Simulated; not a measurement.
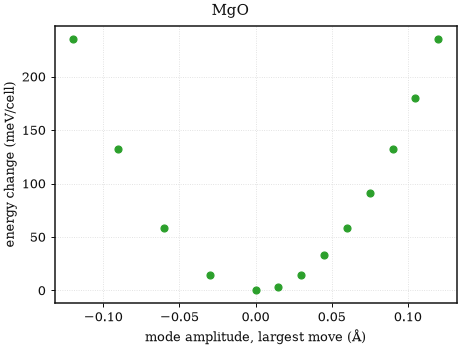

The picture above shows the energy change against mode amplitude for MgO, space group Fm-3m (No. 225).

The given structure:
```xyz
4
Lattice="0.0000 -2.1351 -2.1351 0.0000 2.1351 -2.1351 4.2703 0.0000 0.0000" Properties=species:S:1:pos:R:3 pbc="T T T"
Mg    2.1351    0.0000   -2.1351
Mg    0.0000    0.0000    0.0000
O     0.0000    0.0000   -2.1351
O     2.1351    0.0000    0.0000
```

Displacement pattern for amplitude 1 (x, y, z for each atom, in the order of the cell):
```
atom      x     y     z
 Mg1  -0.12  0.00  0.00
 Mg2   0.12  0.00  0.00
  O3  -1.00  0.00  0.00
  O4   1.00  0.00  0.00
```

How it was computed, with an electronic-structure code: a normal mode of the cell frozen into a crystal at growing amplitude, by plane-wave density functional theory with PAW datasets, free energies less that of the undisturbed cell, pressure positive in compression; scalar-relativistic. Level: PBE, no spin polarisation.

wave cutoff 420 eV; k mesh 8×8×6; occupations Gaussian; smearing width 0.05 eV; k shift (0, 0, 0) (mesh steps); start as given.

The points at mode amplitude −0.09, −0.03, 0.06 and 0.12 follow from computed ones by symmetry.

From this curve and the settings, what does the calculation give for the force along the mode, pressure and gap on the k mesh at the same points?

The force along the mode falls from 3.96 eV/Å at mode amplitude −0.120 Å to −3.96 eV/Å at 0.120 Å, and changes sign near 0.000 Å. The pressure goes from −0.293 GPa at mode amplitude −0.120 Å to −0.293 GPa at 0.120 Å, not monotonically, with a low of −1.688 GPa at 0.000 Å. The gap on the k mesh stays open and runs from 4.109 eV at mode amplitude −0.120 Å to 4.109 eV at 0.120 Å, with its largest value, 4.353 eV, at 0.000 Å.

| mode amplitude, largest move (Å) | force along the mode (eV/Å) | pressure (GPa) | gap on the k mesh (eV) |
| --- | --- | --- | --- |
| −0.120 | 3.96 | −0.293 | 4.109 |
| −0.090 | 2.95 | −0.907 | 4.214 |
| −0.060 | 1.95 | −1.342 | 4.291 |
| −0.030 | 0.97 | −1.601 | 4.337 |
| 0.000 | 0.00 | −1.688 | 4.353 |
| 0.015 | −0.49 | −1.666 | 4.349 |
| 0.030 | −0.97 | −1.601 | 4.337 |
| 0.045 | −1.46 | −1.493 | 4.318 |
| 0.060 | −1.95 | −1.342 | 4.291 |
| 0.075 | −2.45 | −1.146 | 4.256 |
| 0.090 | −2.95 | −0.907 | 4.214 |
| 0.105 | −3.45 | −0.623 | 4.165 |
| 0.120 | −3.96 | −0.293 | 4.109 |

Note: reference crystal is not relaxed.

Time and hardware: 9 of the runs behind this (PBE single point; inputs of 4 atoms) took 1.2 to 1.3 s of wall time each (median 1.2 s), on 2 threads of Intel Xeon Platinum 8259CL (Skylake/Cascade Lake). Launch command: `dft run input.yaml --threads 2 --pin off --max-ram 5120MiB --backend cpu --events-out ev --progress --plain --runs-dir out`. The hosts were shared, so the times are rough. The program was a development build.
